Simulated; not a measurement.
```
CELL_PARAMETERS angstrom
5.27959 0.00000 0.00000
-2.63979 4.57226 0.00000
0.00000 0.00000 3.29879
ATOMIC_POSITIONS crystal
Na 0.00000 0.00000 0.00000
Hg 0.33333 0.66667 0.50000
Hg 0.66667 0.33333 0.50000
```

Space group P6/mmm; changed on purpose from its base cell (equal strain along all axes, cell held, atoms relaxed: +4.5 %); computed pressure about −3 GPa in this cell; computed without spin polarisation.

Computed with an electronic-structure code, DFT PBEsol, scalar-relativistic, plane waves, PAW.

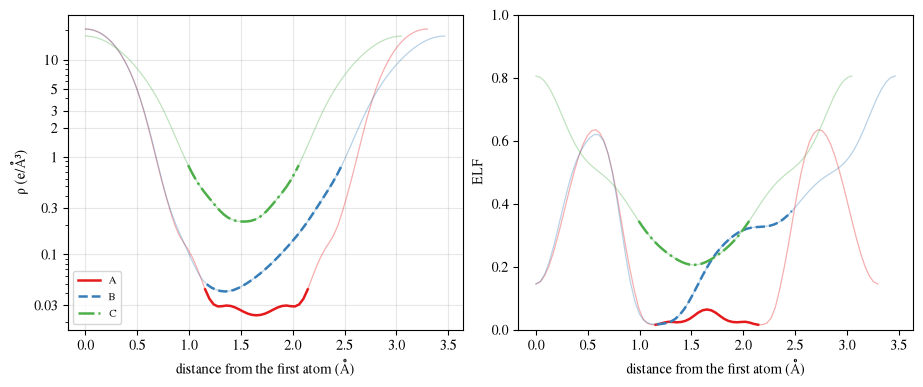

NaHg₂. Valence charge density (pseudo) and electron localisation function along straight lines between neighbouring atoms. Thin, pale parts lie inside the atomic spheres.

In a PAW calculation such maps are meaningful between the atoms, not at the nuclei.

Which curve belongs to which contact (Hg–Hg, Na–Hg and Na–Na)? The first atom named is at distance zero.

Curve A: Na–Na (3.30 Å): ρ at the midpoint is about 0.02 e/Å³; the ELF is about 0.05 at the midpoint (no shared electron pair shows on this line). Curve B: Na–Hg (3.47 Å): ρ at the midpoint is about 0.07 e/Å³, with its minimum of 0.04 e/Å³ about 1.3 Å from Na; the ELF is about 0.25 at the midpoint (no shared electron pair shows on this line). Curve C: Hg–Hg (3.05 Å): the density is about 0.22 e/Å³ at the midpoint; the ELF is about 0.20 at the midpoint: no localised pair shows between them.

The PBEsol single point behind this (3 atoms in its input) needed 27 s (wall time) on one thread of Arm Neoverse V1, with a peak memory of 0.49 GiB. Command: `dft run input.yaml --threads 1 --pin off --max-ram 2560MiB --backend cpu --events-out ev --progress --plain --runs-dir out`. The host was shared, and the program was a development build.
